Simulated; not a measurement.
Consider Ti$_{3}$Si.

Input file:

```
crystal:
  lattice:
    - [5.5838061553, 0.0, 0.0]
    - [-2.7919030777, 4.8357179803, 0.0]
    - [0.0, 0.0, 4.4732147398]
  atoms:
    - { symbol: Ti, position: [0.3431759308, 0.1715879654, 0.75] }
    - { symbol: Ti, position: [0.8284120346, 0.1715879654, 0.75] }
    - { symbol: Ti, position: [0.8284120346, 0.6568240692, 0.75] }
    - { symbol: Ti, position: [0.6568240692, 0.8284120346, 0.25] }
    - { symbol: Ti, position: [0.1715879654, 0.8284120346, 0.25] }
    - { symbol: Ti, position: [0.1715879654, 0.3431759308, 0.25] }
    - { symbol: Si, position: [0.3333333333, 0.6666666667, 0.75] }
    - { symbol: Si, position: [0.6666666667, 0.3333333333, 0.25] }
basis:
  ecutwfc: 420
kpoints:
  mp_grid: { grid: [6, 6, 8] }
  band_path:
    path:
      - [[0.0, 0.0, 0.0], [0.5, 0.0, 0.0], [0.33333333, 0.33333333, 0.0], [0.0, 0.0, 0.0], [0.0, 0.0, 0.5], [0.5, 0.0, 0.5], [0.33333333, 0.33333333, 0.5], [0.0, 0.0, 0.5]]
      - [[0.5, 0.0, 0.5], [0.5, 0.0, 0.0]]
      - [[0.33333333, 0.33333333, 0.5], [0.33333333, 0.33333333, 0.0]]
    npoints: 14
hamiltonian:
  xc: pbesol
scf:
  occupations: { method: gaussian, width: 0.1 }
  n_extra_bands: 20
output:
  forces: true
  stress: true
  eigenvalues: true
  populations: true
  dos: { projected: true, de: 0.02, nscf_kmesh: { grid: [9, 9, 12] } }
  bader: true
  write_density: true
  write_potential: true
  elf: true
  volumetric_format: npy
```

Run with:

```sh
dft run input.yaml --threads 2 --pin off --max-ram 5120MiB --backend cpu --events-out ev --progress --plain --runs-dir out
```

Below, planes, directions and counts refer to the conventional cell (a = 5.58 Å, b = 5.58 Å, c = 4.47 Å, α = 90.00°, β = 90.00°, γ = 120.00°).

Space group P6₃/mmc; a structure from a database of computed crystals, not necessarily the ambient phase; computed without spin polarisation.

These are results of DFT PBEsol, scalar-relativistic, plane waves, PAW, not measurements.

Predict the valence pseudo-density and electron localisation function between the atoms.

Answer. Ti–Si (2.79 Å): the density is about 0.24 e/Å³ at the midpoint; the ELF peaks at about 0.70 in the valence shell of Si, 1.0 Å from its nucleus, and is about 0.40 at the midpoint.
Bader's partition of the density gives Ti +0.58 and Si −1.73 e.

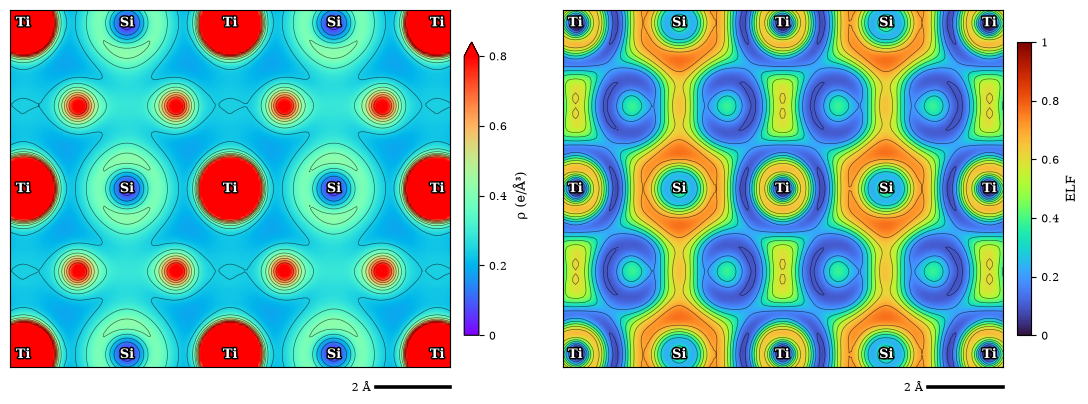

Computed valence pseudo-density and electron localisation function on the (010) plane of the conventional cell, in this order. Atoms just off the plane (Ti, 0.8 Å away) can leave unmarked features too.

Run time: the PBEsol single point behind this (8 atoms in its input) took 53 s of wall time on 2 threads of Arm Neoverse V2, with a peak memory of 0.75 GiB. The host was shared, so the time is rough. The program was a development build.
